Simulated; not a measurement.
# Geometry relaxation of VN₂ (part 1 of 2)

- system: VN₂ (6 atoms in the cell)
- method: DFT LDA, scalar-relativistic, plane waves, PAW, no spin polarisation

The structure derives from an entry of the Crystallography Open Database. It belongs to a series of runs on one base structure; here: relaxed functional: LDA.

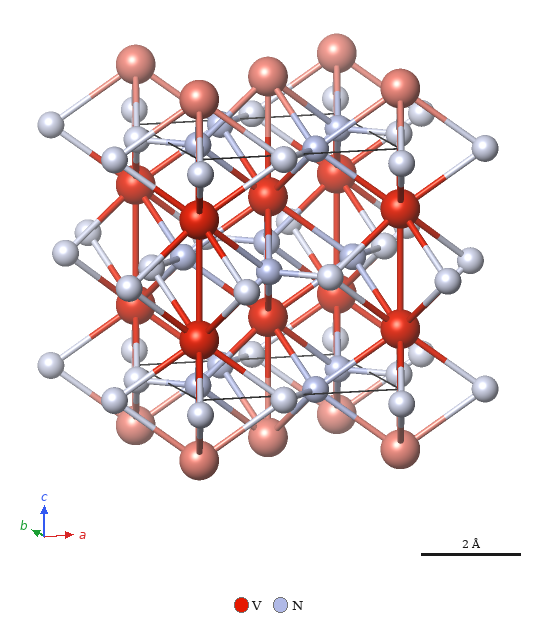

*The input geometry (ball-and-stick view of the cell 2 times as large as that of the calculation, set on its symmetry axes, seen at an oblique angle; neighbours outside the cell are drawn fainter). An atom can appear more than once, as a periodic image.*

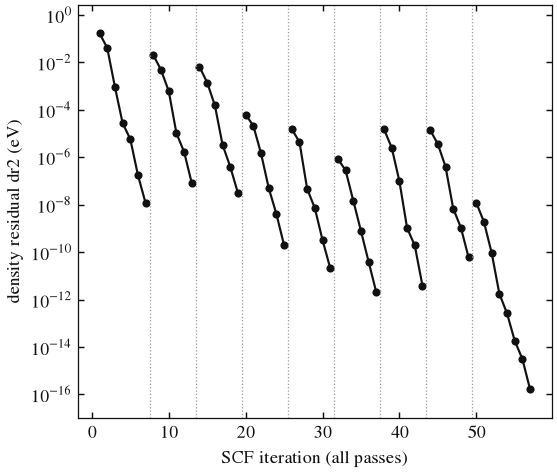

*Convergence of the self-consistent field: density residual dr2 against the SCF iteration. The dotted lines part the SCF passes of the relaxation: geometry steps, rejected trials and re-solves on a re-selected basis.*

The 9 passes take 6 to 8 iterations each, 57 in all.

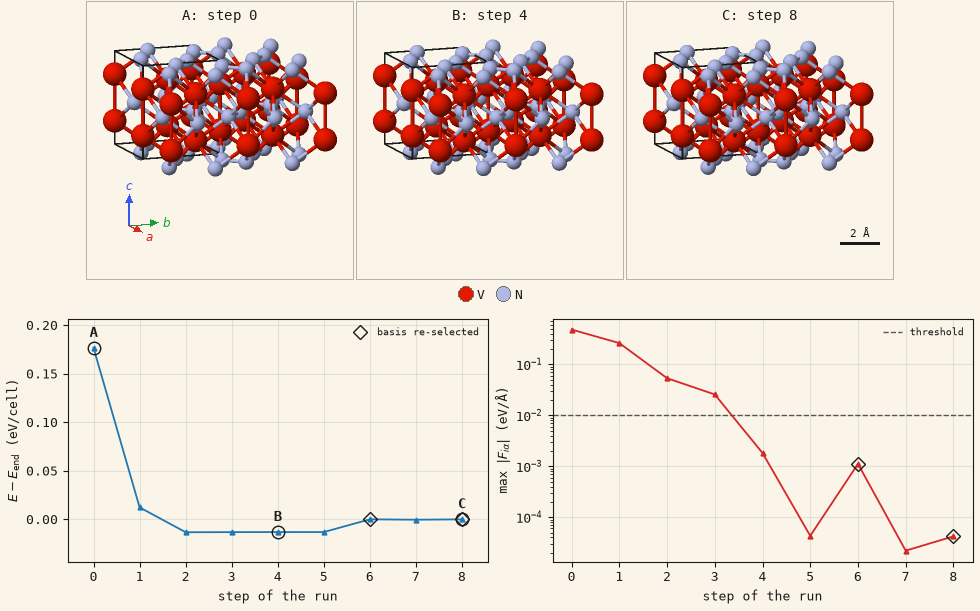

*Frames of the relaxation (ball-and-stick view of the cell 2 times as large as that of the calculation, set on its symmetry axes, repeated 2 × 2 × 1, seen slightly off an axis) above the curves, on which the letters mark them (the first geometry is step 0 here and step 1 in the log).*

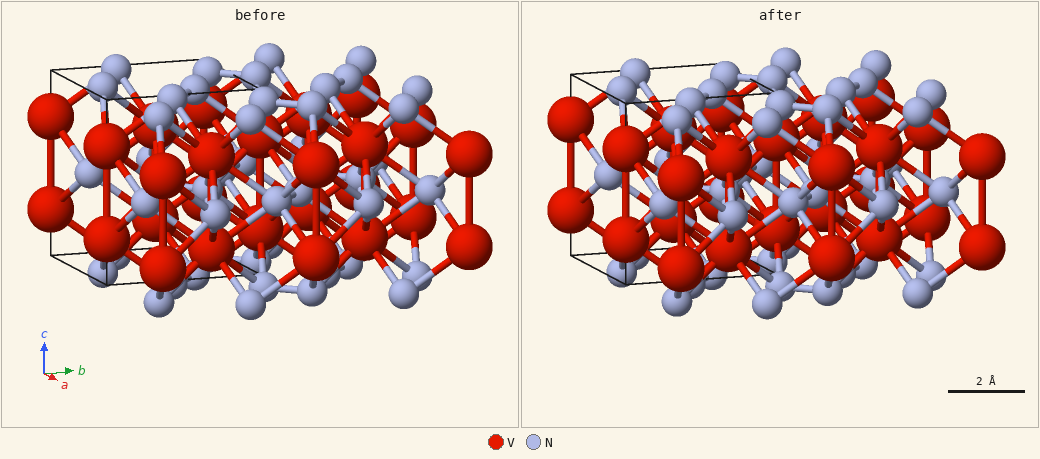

*Before (left) and after (right) the relaxation, at one scale (ball-and-stick view of the cell 2 times as large as that of the calculation, set on its symmetry axes, repeated 2 × 2 × 1, seen slightly off an axis).*

Over 6 geometry steps the energy falls by 0.177 eV per cell of the calculation. Largest force component: 0.48 eV/Å at the start, under 0.0001 eV/Å at the end. Pressure: −19.91 GPa at the start and −0.01 GPa at the end. The largest moves relative to the cell, 0.006 Å, are those of N3, N4, N5 and N6. V stays in place. The volume changes by −5.6 %, with a = b 4.301 → 4.229 Å (−1.7 %), c 4.983 → 4.869 Å (−2.3 %). Distances before and after: V1–V2 2.491 → 2.435 Å, V1–N3 2.130 → 2.092 Å, N3–N5 1.400 → 1.364 Å. The space group stays I4/mcm (No. 140). The energy change given includes the shifts at the re-selections in mid-walk, which come without any move. A last SCF at the same geometry on a re-selected plane-wave basis shifts the energy by +0.4 meV per cell of the calculation. (Atoms are counted from 1 in the order of the input.)

The input that produced these results follows, with the program's output.

The input:
```yaml
crystal:
  lattice:
    - [-2.15075, 2.15075, 2.49135]
    - [2.15075, -2.15075, 2.49135]
    - [2.15075, 2.15075, -2.49135]
  atoms:
    - { symbol: V, position: [0.25, 0.25, 0.0] }
    - { symbol: V, position: [0.75, 0.75, 0.0] }
    - { symbol: "N", position: [0.1151, 0.6151, 0.7302] }
    - { symbol: "N", position: [0.6151, 0.8849, 0.5] }
    - { symbol: "N", position: [0.8849, 0.3849, 0.2698] }
    - { symbol: "N", position: [0.3849, 0.1151, 0.5] }
basis:
  ecutwfc: 420
kpoints:
  mp_grid: { grid: [12, 12, 12] }
hamiltonian:
  xc: lda
scf:
  occupations: { method: gaussian, width: 0.1 }
output:
  forces: true
  stress: true
  eigenvalues: true
relax:
  adjacent_minimum: "off"
  f_tol: 0.01
  max_steps: 60
  cell: { stress_tol: 0.05 }
```

Command:
```bash
dft run input.yaml --threads 1 --pin off --max-ram 2560MiB --backend cpu --events-out ev --progress --plain --runs-dir out
```

What the program printed:
```
Engine: dft, x86_64-unknown-linux-gnu
Pseudopotentials: kind: paw
Pseudopotential: V, paw, valence charge 13, recommended cutoff 420 eV (normal), V.paw
Pseudopotential: N, paw, valence charge 5, recommended cutoff 420 eV (normal), N.paw
Functional definition: SPW92
  exchange = slater_x
  correlation = pw_c
Crystal: 6 atoms, lattice volume = 46.097 Å³
Basis set: ecut = 420 eV, 873 PW (Γ)
Bands: 29, of which v1, the nominal top of the filled ones, is band 23 counted from 1 (22 counted from 0)
Symmetry: 16 space group operations
Space group: I4/mcm (ITA 140), of the structure as read, at distance tolerance 3.6e-5 Å
k-points: 163 of 1728
Non-local potential: V, projectors of the file, l = 0: 3, l = 1: 2, l = 2: 3, l = 3: 1
Non-local potential: N, projectors of the file, l = 0: 2, l = 1: 2, l = 2: 1
PAW form: soft (Blöchl's): semilocal exchange-correlation on the pseudo side does not see the compensation charge
PAW frozen core: V, regenerated for the run's functional, and the local potential with it (the file was generated under x = pbe(κ = 0.804, μ = 0.2195149727645171), c = pbe(β = 0.06672455060314922))
PAW frozen core: N, regenerated for the run's functional, and the local potential with it (the file was generated under x = pbe(κ = 0.804, μ = 0.2195149727645171), c = pbe(β = 0.06672455060314922))
PAW one-centre angular grid: V, 590 points (default); XC on 64 Gauss nodes
PAW one-centre angular grid: N, 110 points (default); XC on 64 Gauss nodes
Initial density: superposition of atomic densities (neutral atoms: chi_scale 0, normalization atom), corrected by the library's trained network
Initial wavefunctions: pseudopotential atomic-orbital guess
Functional: x = slater, c = lda
SCF iter   1: F=—  HF=-7219.947187 eV  |F-HF|=—  |Δ(HF+E_count)|=         —  Δρ=2.07e-2  dr2=1.67e-1  ethr=1.77e-3  ⟨swp⟩=5.3  Hψ=17804  notcnv=0
preconditioner: auto → Kerker (q_TF=auto, 2.727 Å⁻¹)  [metal: Δε(μ)=0.001 eV  Ē_g=9.249 eV  σ=0.100 eV  W_gap=0.01  n_scr=14 (ndim 8)  ℏωp=30.0 eV  f_vac=0.000  D(μ)=2.47/eV (n_scr^D=18)]
SCF iter   2: F=—  HF=-7219.918644 eV  |F-HF|=—  |Δ(HF+E_count)|=   2.85e-2  Δρ=9.94e-3  dr2=4.03e-2  ethr=3.62e-4  ⟨swp⟩=1.0  Hψ=6031  notcnv=0
SCF iter   3: F=—  HF=-7219.910035 eV  |F-HF|=—  |Δ(HF+E_count)|=   8.61e-3  Δρ=1.45e-3  dr2=9.20e-4  ethr=8.76e-5  ⟨swp⟩=2.3  Hψ=6528  notcnv=0  defer=3
SCF iter   4: F=—  HF=-7219.909764 eV  |F-HF|=—  |Δ(HF+E_count)|=   2.72e-4  Δρ=2.73e-4  dr2=2.74e-5  ethr=2.00e-6  ⟨swp⟩=2.0  Hψ=6452  notcnv=0  defer=3
SCF iter   5: F=—  HF=-7219.909751 eV  |F-HF|=—  |Δ(HF+E_count)|=   1.27e-5  Δρ=1.18e-4  dr2=5.77e-6  ethr=5.95e-8  ⟨swp⟩=2.0  Hψ=7929  notcnv=0  defer=55
SCF iter   6: F=—  HF=-7219.909750 eV  |F-HF|=—  |Δ(HF+E_count)|=   1.32e-6  Δρ=2.16e-5  dr2=1.72e-7  ethr=1.26e-8  ⟨swp⟩=2.4  Hψ=6903  notcnv=0  defer=62
SCF iter   7: F=-7219.909750 eV  HF=-7219.909750 eV  |F-HF|=5.32e-9  |Δ(HF+E_count)|=   3.70e-8  Δρ=5.92e-6  dr2=1.13e-8  ethr=2.17e-10  ⟨swp⟩=7.4  Hψ=17374  notcnv=0
SCF 1 converged in 7 iterations: F = -7219.909750 eV  dr2 = 1.13e-8
  greatest PAW one-centre occupation: 1.000 electrons in one spin orbital (limit 2), on the V atom at site 1 (counted from 0), in its partial waves of l = 0
relax step   1: F+E_penalty+E_count = -7219.90974975 eV  Δ(F+E_penalty+E_count) = +0.000e0 eV  max|allowed force component| = 4.836e-1 eV/Å  Δτ_max = 0.0000 Å  P = -19.914 GPa  Ω = 46.097 Å³  (7 SCF iters, dr2 threshold 1.00e-7 eV, accepted)
Crystal: 6 atoms, lattice volume = 44.341 Å³
Initial density: handed on by an earlier stage of this run
Initial wavefunctions: those handed on with the density
iter 1 solved again at ethr=4.26e-5 eV; its pass at ethr=3.10e-3 eV (dr2=1.96e-2 eV) is discarded
SCF iter   1: F=—  HF=-7220.080420 eV  |F-HF|=—  |Δ(HF+E_count)|=         —  Δρ=7.64e-3  dr2=2.00e-2  ethr=4.26e-5  ⟨swp⟩=1.2  Hψ=25980  notcnv=0
preconditioner: auto → Kerker (q_TF=auto, 2.745 Å⁻¹)  [metal: Δε(μ)=0.005 eV  Ē_g=9.636 eV  σ=0.100 eV  W_gap=0.03  n_scr=14 (ndim 8)  ℏωp=30.5 eV  f_vac=0.000  D(μ)=2.34/eV (n_scr^D=18)]
SCF iter   2: F=—  HF=-7220.075757 eV  |F-HF|=—  |Δ(HF+E_count)|=   4.66e-3  Δρ=3.42e-3  dr2=4.73e-3  ethr=4.26e-5  ⟨swp⟩=2.4  Hψ=7063  notcnv=0
SCF iter   3: F=—  HF=-7220.074184 eV  |F-HF|=—  |Δ(HF+E_count)|=   1.57e-3  Δρ=1.02e-3  dr2=6.10e-4  ethr=1.03e-5  ⟨swp⟩=2.1  Hψ=6710  notcnv=0
SCF iter   4: F=—  HF=-7220.073974 eV  |F-HF|=—  |Δ(HF+E_count)|=   2.10e-4  Δρ=1.69e-4  dr2=1.02e-5  ethr=1.33e-6  ⟨swp⟩=2.0  Hψ=6610  notcnv=0
SCF iter   5: F=—  HF=-7220.073961 eV  |F-HF|=—  |Δ(HF+E_count)|=   1.23e-5  Δρ=7.37e-5  dr2=1.67e-6  ethr=2.21e-8  ⟨swp⟩=2.1  Hψ=7197  notcnv=0
SCF iter   6: F=-7220.073961 eV  HF=-7220.073961 eV  |F-HF|=4.46e-8  |Δ(HF+E_count)|=   2.84e-7  Δρ=1.40e-5  dr2=7.92e-8  ethr=1.30e-9  ⟨swp⟩=5.2  Hψ=18233  notcnv=0
SCF 2 converged in 6 iterations: F = -7220.073961 eV  dr2 = 7.92e-8
relax step   2: F+E_penalty+E_count = -7220.07396107 eV  Δ(F+E_penalty+E_count) = -1.642e-1 eV  max|allowed force component| = 2.620e-1 eV/Å  Δτ_max = 0.0017 Å  P = -6.978 GPa  Ω = 44.341 Å³  energy of the carried Pulay correction = +1.152e-2 eV  (6 SCF iters, dr2 threshold 6.00e-7 eV, accepted)
Crystal: 6 atoms, lattice volume = 43.479 Å³
Basis set: ecut = 420 eV, 837 PW (Γ)
iter 1 solved again at ethr=1.35e-5 eV; its pass at ethr=3.10e-3 eV (dr2=6.22e-3 eV) is discarded
SCF iter   1: F=—  HF=-7220.101549 eV  |F-HF|=—  |Δ(HF+E_count)|=         —  Δρ=4.39e-3  dr2=6.41e-3  ethr=1.35e-5  ⟨swp⟩=1.1  Hψ=25606  notcnv=0
preconditioner: auto → Kerker (q_TF=auto, 2.754 Å⁻¹)  [metal: Δε(μ)=0.001 eV  Ē_g=9.799 eV  σ=0.100 eV  W_gap=0.01  n_scr=14 (ndim 8)  ℏωp=30.8 eV  f_vac=0.000  D(μ)=2.25/eV (n_scr^D=18)]
SCF iter   2: F=—  HF=-7220.100079 eV  |F-HF|=—  |Δ(HF+E_count)|=   1.47e-3  Δρ=1.98e-3  dr2=1.40e-3  ethr=1.35e-5  ⟨swp⟩=2.4  Hψ=7098  notcnv=0
SCF iter   3: F=—  HF=-7220.099604 eV  |F-HF|=—  |Δ(HF+E_count)|=   4.76e-4  Δρ=5.33e-4  dr2=1.52e-4  ethr=3.05e-6  ⟨swp⟩=2.0  Hψ=7074  notcnv=0
SCF iter   4: F=—  HF=-7220.099551 eV  |F-HF|=—  |Δ(HF+E_count)|=   5.30e-5  Δρ=9.36e-5  dr2=3.35e-6  ethr=3.31e-7  ⟨swp⟩=2.0  Hψ=6497  notcnv=0
iter 5 did not close the SCF: its close was put off for the readings that it lacked (scf_convergence_deferred on its scf_iter line)
SCF iter   5: F=-7220.099550 eV  HF=-7220.099550 eV  |F-HF|=3.15e-7  |Δ(HF+E_count)|=   5.06e-7  Δρ=3.62e-5  dr2=3.96e-7  ethr=7.28e-9  ⟨swp⟩=2.1  Hψ=6971  notcnv=0
SCF iter   6: F=-7220.099550 eV  HF=-7220.099550 eV  |F-HF|=1.98e-8  |Δ(HF+E_count)|=   8.23e-8  Δρ=9.02e-6  dr2=3.08e-8  ethr=8.62e-10  ⟨swp⟩=2.1  Hψ=17760  notcnv=0
the search or the solves at the SCF's close seem to have found levels that the self-consistency loop had missed (the run counts 1). By its estimate they hold under 1e-12 electrons; where the run keeps them, the occupations were computed again with them
SCF 3 converged in 6 iterations: F = -7220.099550 eV  dr2 = 3.08e-8
relax step   3: F+E_penalty+E_count = -7220.09954999 eV  Δ(F+E_penalty+E_count) = -2.559e-2 eV  max|allowed force component| = 5.358e-2 eV/Å  Δτ_max = 0.0031 Å  P = +0.702 GPa  Ω = 43.479 Å³  energy of the carried Pulay correction = +1.733e-2 eV  (6 SCF iters, dr2 threshold 6.00e-7 eV, accepted)
Crystal: 6 atoms, lattice volume = 43.566 Å³
iter 1 solved again at ethr=1.24e-7 eV; its pass at ethr=3.10e-3 eV (dr2=5.71e-5 eV) is discarded
SCF iter   1: F=—  HF=-7220.099462 eV  |F-HF|=—  |Δ(HF+E_count)|=         —  Δρ=4.78e-4  dr2=6.28e-5  ethr=1.24e-7  ⟨swp⟩=2.0  Hψ=24507  notcnv=0
preconditioner: auto → Kerker (q_TF=auto, 2.753 Å⁻¹)  [metal: Δε(μ)=0.002 eV  Ē_g=9.782 eV  σ=0.100 eV  W_gap=0.01  n_scr=14 (ndim 8)  ℏωp=30.8 eV  f_vac=0.000  D(μ)=2.31/eV (n_scr^D=18)]
SCF iter   2: F=—  HF=-7220.099446 eV  |F-HF|=—  |Δ(HF+E_count)|=   1.58e-5  Δρ=2.44e-4  dr2=2.12e-5  ethr=1.24e-7  ⟨swp⟩=1.2  Hψ=4787  notcnv=0
SCF iter   3: F=—  HF=-7220.099439 eV  |F-HF|=—  |Δ(HF+E_count)|=   7.15e-6  Δρ=5.14e-5  dr2=1.46e-6  ethr=4.62e-8  ⟨swp⟩=2.1  Hψ=6709  notcnv=0
iter 4 did not close the SCF: its close was put off for the readings that it lacked (scf_convergence_deferred on its scf_iter line)
SCF iter   4: F=-7220.099439 eV  HF=-7220.099439 eV  |F-HF|=2.64e-8  |Δ(HF+E_count)|=   5.22e-7  Δρ=1.11e-5  dr2=5.08e-8  ethr=3.18e-9  ⟨swp⟩=2.0  Hψ=6766  notcnv=0
iter 5 did not close the SCF: its close was put off for the readings that it lacked (scf_convergence_deferred on its scf_iter line)
SCF iter   5: F=-7220.099439 eV  HF=-7220.099439 eV  |F-HF|=3.12e-9  |Δ(HF+E_count)|=   5.20e-9  Δρ=3.53e-6  dr2=4.05e-9  ethr=1.10e-10  ⟨swp⟩=2.0  Hψ=6661  notcnv=0
SCF iter   6: F=-7220.099439 eV  HF=-7220.099439 eV  |F-HF|=1.48e-10  |Δ(HF+E_count)|=  6.93e-10  Δρ=7.69e-7  dr2=1.97e-10  ethr=8.80e-12  ⟨swp⟩=1.0  Hψ=13408  notcnv=0
SCF 4 converged in 6 iterations: F = -7220.099439 eV  dr2 = 1.97e-10
relax step   4: F+E_penalty+E_count = -7220.09943881 eV  Δ(F+E_penalty+E_count) = +1.112e-4 eV  max|allowed force component| = 2.567e-2 eV/Å  Δτ_max = 0.0010 Å  P = +0.061 GPa  Ω = 43.566 Å³  energy of the carried Pulay correction = +1.674e-2 eV  (6 SCF iters, dr2 threshold 6.00e-7 eV, accepted)
Crystal: 6 atoms, lattice volume = 43.584 Å³
Basis set: ecut = 420 eV, 853 PW (Γ)
iter 1 solved again at ethr=2.85e-8 eV; its pass at ethr=3.10e-3 eV (dr2=1.31e-5 eV) is discarded
SCF iter   1: F=—  HF=-7220.099379 eV  |F-HF|=—  |Δ(HF+E_count)|=         —  Δρ=2.56e-4  dr2=1.53e-5  ethr=2.85e-8  ⟨swp⟩=2.0  Hψ=23445  notcnv=0
preconditioner: auto → Kerker (q_TF=auto, 2.753 Å⁻¹)  [metal: Δε(μ)=0.002 eV  Ē_g=9.780 eV  σ=0.100 eV  W_gap=0.01  n_scr=14 (ndim 8)  ℏωp=30.8 eV  f_vac=0.000  D(μ)=2.30/eV (n_scr^D=18)]
SCF iter   2: F=—  HF=-7220.099376 eV  |F-HF|=—  |Δ(HF+E_count)|=   3.63e-6  Δρ=1.34e-4  dr2=4.39e-6  ethr=2.85e-8  ⟨swp⟩=2.0  Hψ=7179  notcnv=0
iter 3 did not close the SCF: its close was put off for the readings that it lacked (scf_convergence_deferred on its scf_iter line)
SCF iter   3: F=-7220.099374 eV  HF=-7220.099374 eV  |F-HF|=2.45e-8  |Δ(HF+E_count)|=   1.46e-6  Δρ=1.31e-5  dr2=4.69e-8  ethr=9.54e-9  ⟨swp⟩=2.0  Hψ=7063  notcnv=0
iter 4 did not close the SCF: its close was put off for the readings that it lacked (scf_convergence_deferred on its scf_iter line)
SCF iter   4: F=-7220.099374 eV  HF=-7220.099374 eV  |F-HF|=5.84e-9  |Δ(HF+E_count)|=   1.13e-8  Δρ=3.94e-6  dr2=7.15e-9  ethr=1.02e-10  ⟨swp⟩=2.2  Hψ=7443  notcnv=0
iter 5 did not close the SCF: its close was put off for the readings that it lacked (scf_convergence_deferred on its scf_iter line)
SCF iter   5: F=-7220.099374 eV  HF=-7220.099374 eV  |F-HF|=1.51e-10  |Δ(HF+E_count)|=   1.27e-9  Δρ=1.06e-6  dr2=3.26e-10  ethr=1.55e-11  ⟨swp⟩=2.0  Hψ=5778  notcnv=0
SCF iter   6: F=-7220.099374 eV  HF=-7220.099374 eV  |F-HF|=8.19e-12  |Δ(HF+E_count)|=  5.18e-11  Δρ=2.76e-7  dr2=2.13e-11  ethr=1.00e-12  ⟨swp⟩=1.0  Hψ=11890  notcnv=0
SCF 5 converged in 6 iterations: F = -7220.099374 eV  dr2 = 2.13e-11
relax step   5: F+E_penalty+E_count = -7220.09937416 eV  Δ(F+E_penalty+E_count) = +6.465e-5 eV  max|allowed force component| = 1.824e-3 eV/Å  Δτ_max = 0.0008 Å  P = -0.006 GPa  Ω = 43.584 Å³  energy of the carried Pulay correction = +1.662e-2 eV  (6 SCF iters, dr2 threshold 9.11e-8 eV, accepted)
Crystal: 6 atoms, lattice volume = 43.583 Å³
iter 1 solved again at ethr=1.67e-9 eV; its pass at ethr=3.10e-3 eV (dr2=7.68e-7 eV) is discarded
```

Timing: the LDA cell relaxation behind this (6 atoms in its input) took 95 s on one thread of Intel Xeon at 2.7 GHz, with a peak memory of 0.48 GiB. The host was shared with other jobs. The program was a development build.
